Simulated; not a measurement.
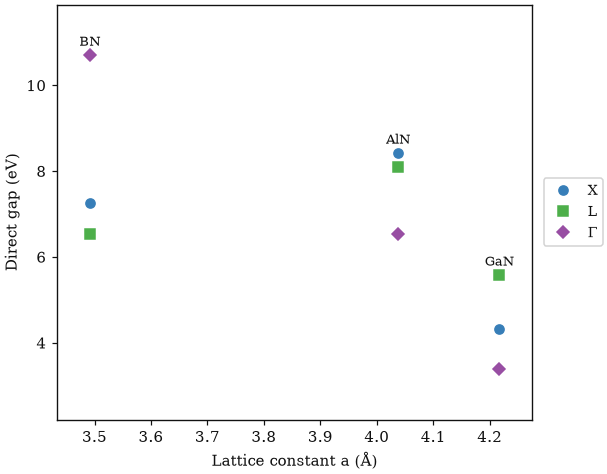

Direct gap at each named k point, for three rocksalt crystals against the lattice constant, each in a cell relaxed with r2SCAN. All by the program with r2SCAN, without spin-orbit coupling, no moments; potentials: built-in PAW set.

> How does the value at Γ change from B to Ga?

BN 10.71, AlN 6.53 and GaN 3.38 eV: it falls at each step to the heavier element.

| compound | a (Å) | k mesh | X (eV) | L (eV) | Γ (eV) | smallest gap found (eV) |
| --- | --- | --- | --- | --- | --- | --- |
| BN | 3.492 | 12×12×12 | 7.25 | 6.54 | 10.71 | 1.34 |
| AlN | 4.038 | 10×10×10 | 8.43 | 8.09 | 6.53 | 5.52 |
| GaN | 4.217 | 10×10×10 | 4.31 | 5.58 | 3.38 | 1.16 |

The PAW data sets were made with another functional. LDA, GGA and most meta-GGA functionals understate gaps. The usual form of BN is layered hexagonal. The usual form of AlN is wurtzite. The usual form of GaN is wurtzite. In BN, AlN and GaN the smallest gap is indirect or lies off these points.

Time and hardware: 3 timed runs behind this (r2SCAN single point; inputs of 2 atoms) took 0.92 to 1.7 s of wall time each, on 2 to 4 threads of Arm Neoverse N1 or Arm Neoverse V1. The hosts were shared, so the times are rough. The program was a development build.
